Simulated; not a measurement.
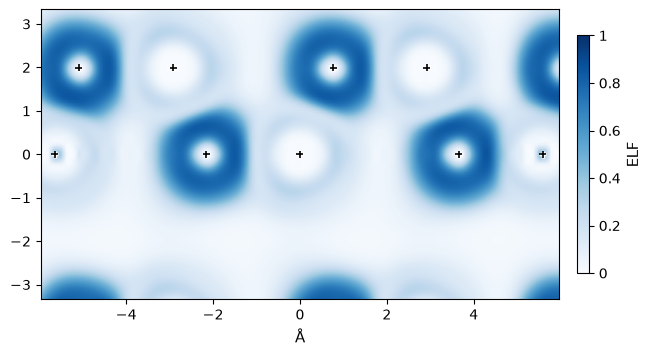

The electron localisation function on a plane through atoms (crosses mark nuclei in the plane).

The calculation used DFT PBEsol, scalar-relativistic, plane waves, PAW.

Candidates:
A. In3GaN4, a = 3.45 Å, b = 3.45 Å, c = 11.23 Å, α = 90.00°, β = 90.00°, γ = 120.00°. Space group P3m1; a cell that goes back to a database of computed crystals (as listed there, or changed since), not necessarily the ambient phase.
B. AlNi3, a = 3.52 Å, b = 3.52 Å, c = 7.04 Å, α = 90.00°, β = 90.00°, γ = 90.00°. Space group Pm-3m; a cell that goes back to a database of computed crystals (as listed there, or changed since), not necessarily the ambient phase; spin-polarised.

Q: Which candidate gave the map?

A: Candidate A: In3GaN4 on the (110) plane of the conventional cell, which holds In, Ga and N. Ga–N (1.93 Å): the ELF peaks at about 0.85 in the valence shell of N, 0.7 Å from its nucleus, and is about 0.50 at the midpoint. In–N (2.13 Å): the ELF peaks at about 0.85 in the valence shell of N, 0.7 Å from its nucleus, and is about 0.25 at the midpoint; no localised pair shows between them.

Wall time of the runs with 8 atoms in the input: PBEsol single point, 72 s on 2 threads of Intel Xeon Platinum 8259CL (Skylake/Cascade Lake); PBEsol cell relaxation, 2 min on 2 threads of Intel Xeon Platinum 8488C (Sapphire Rapids). The times give a sense of scale, and aren't a controlled comparison. The hosts were shared, so the times are rough. The program was a development build.
